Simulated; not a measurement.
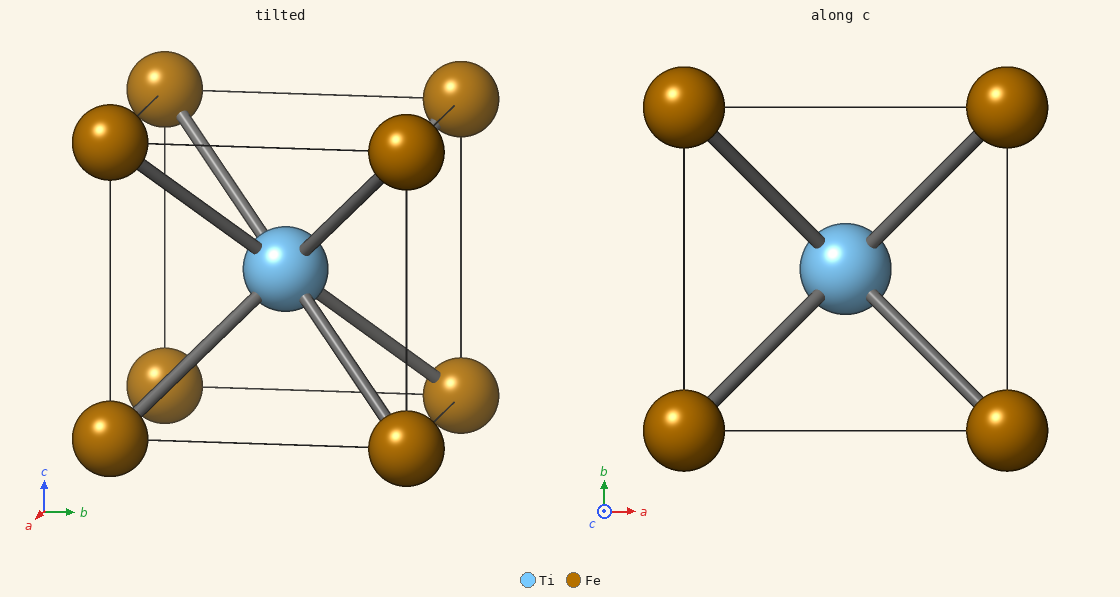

We look at a ball-and-stick model of the crystal slightly off an axis and along the c axis. The frame is the conventional unit cell; atoms at its boundary are shown with their periodic copies. Cell: a = 2.92 Å, b = 2.92 Å, c = 2.92 Å, α = 90.00°, β = 90.00°, γ = 90.00°.

The structure comes from a structure as deposited in the Crystallography Open Database. Earlier steps of the study may have refined or changed the cell and positions. It went into a calculation with the program.

Describe the crystal.

Answer. Chemical formula TiFe. It is primitive cubic, space group Pm-3m (No. 221). This arrangement goes by the name caesium chloride (CsCl, B2) type. Cell content 1 Ti, 1 Fe; Z = 1. The neighbours of Ti are eight Fe in a cubic arrangement at about 2.5 Å. Each Fe has eight Ti in a cubic arrangement at about 2.5 Å. Some metal-metal contacts may not be counted. The bonds build a three-dimensional framework.

Level of theory and settings: DFT PBEsol, scalar-relativistic, plane waves, PAW, plane waves up to 420 eV, k-point mesh 14×14×14, Gaussian smearing of 0.1 eV, no spin polarisation (a spin-restricted run, not always the ground state).

Does it come out as a metal, or with a gap?

Answer. No gap: in this calculation bands cross the Fermi level.

List the Bader charges.

Answer. Ti +1.12 e; Fe -1.12 e.

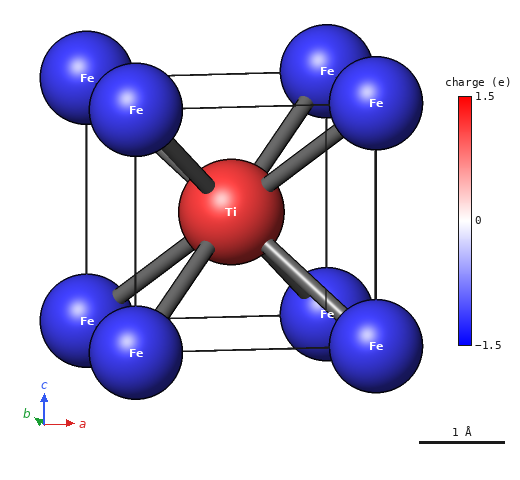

The atoms coloured by those charges. The run's cell of 2 atoms is drawn.

Do the forces and the stress vanish for this geometry?

Answer. Yes. All forces vanish to within 0.01 eV/Å. The pressure is 0.0 GPa, close to zero.

Cost: a run of the PBEsol single point behind this (2 atoms in its input) needed 27 s of wall time on one thread of Arm Neoverse V1, with a peak memory of 0.37 GiB. The command was `dft run input.yaml --threads 1 --pin off --max-ram 2560MiB --backend cpu --events-out ev --progress --plain --runs-dir out`. The host was shared, so the time is rough. The program was a development build.
